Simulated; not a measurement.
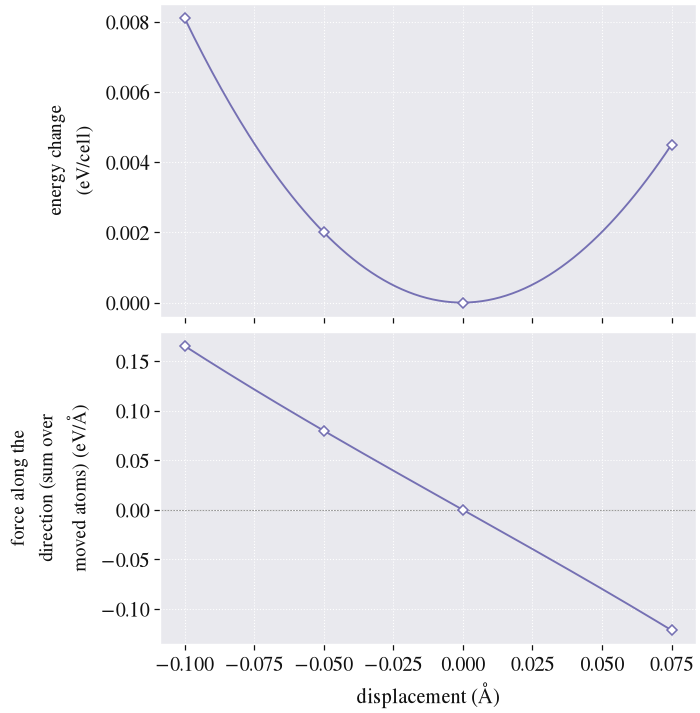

The figure shows the energy change and force along the direction (sum over moved atoms) against displacement for HgTe, space group Fm-3m (No. 225).

Starting cell:
```xyz
2
Lattice="0.0000 3.0771 3.0771 3.0771 0.0000 3.0771 3.0771 3.0771 0.0000" Properties=species:S:1:pos:R:3 pbc="T T T"
Hg    0.0000    0.0000    0.0000
Te    3.0771    3.0771    3.0771
```

How it was computed, with an electronic-structure code: all atoms of one element of a crystal moved along a line, all else fixed, by plane-wave density functional theory with PAW datasets, free energies less that of the undisturbed cell; scalar-relativistic. Level: PBE, no spin polarisation.

wave cutoff 420 eV; k mesh 14×14×14; occupations Gaussian; smearing width 0.15 eV; k shift (0, 0, 0) (mesh steps); start as given; moved element Te; direction (1, 0, 0) (Cartesian unit vector).

Q: Is the starting structure at a minimum along this coordinate?

A: Yes: the energy rises on both sides of the starting structure, which is therefore a minimum along this path.

Q: What does the force along the direction (sum over moved atoms) do across the range?

A: It falls from 0.1653 eV/Å at displacement −0.100 Å to −0.1215 eV/Å at 0.075 Å, and changes sign near 0.000 Å.

Keep in mind: reference crystal is not relaxed.

Timing: 4 of the runs behind this (PBE single point; inputs of 2 atoms) needed 9.5 to 49 s of wall time each, on one thread (processor not recorded). The program was a development build.
